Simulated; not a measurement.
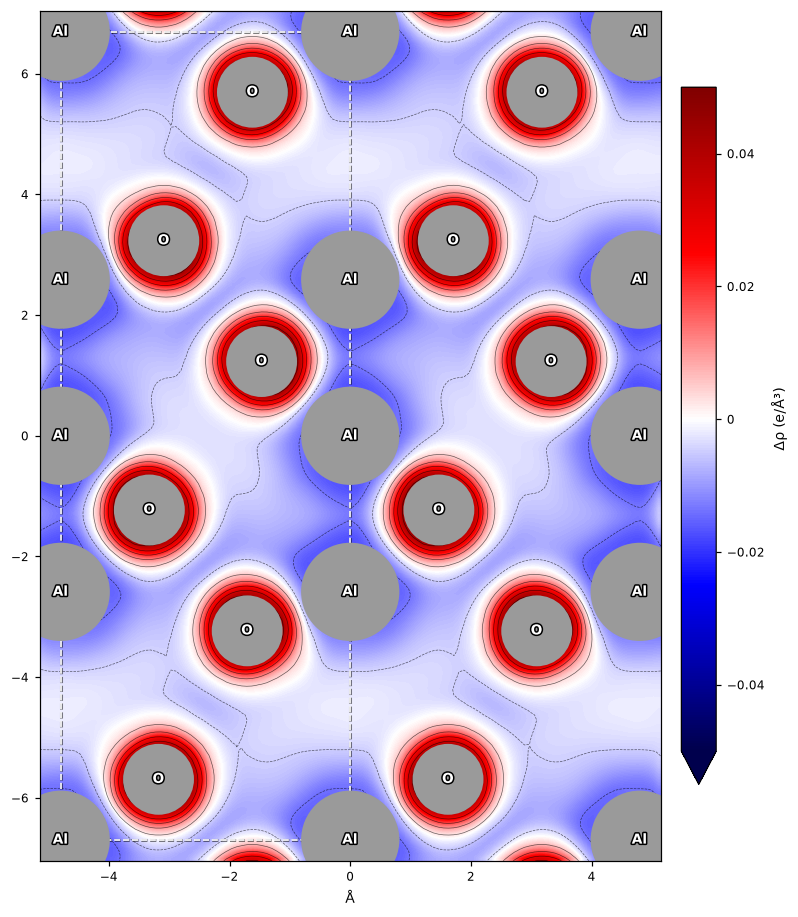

Al2O3: difference of two self-consistent densities at the same geometry, ρ(r2SCAN) − ρ(LDA), on the (010) plane of the conventional cell. Grey discs cover the cores, where the PAW densities can't be compared. Cores are masked to 0.8 Å (Al) and 0.6 Å (O).

Space group R-3. This isn't the usual form at ambient conditions. The cell comes from a database of computed structures, not from a measurement.

Both runs: unnamed code, scalar-relativistic, plane waves and PAW, same cutoff, k-points and PAW files (made with PBE).

**What differs between the two levels of theory?**

Against LDA, and outside the masked cores, the largest gain lies at the edge of the masked core of O, and the largest loss lies at the edge of the masked core of Al. Bader charges are Al +2.52 and O −1.68 e with LDA and Al +2.59 and O −1.73 e with r2SCAN. At this volume the pressure is −4 GPa with LDA and 1 GPa with r2SCAN. The gap on the mesh is 5.98 eV with LDA and 6.94 eV with r2SCAN.

Run times: 67 s (r2SCAN) and 58 s (base cell), on 2 threads of Intel(R) Xeon(R) Platinum 8375C CPU @ 2.90GHz (Ice Lake), with other jobs on the host.
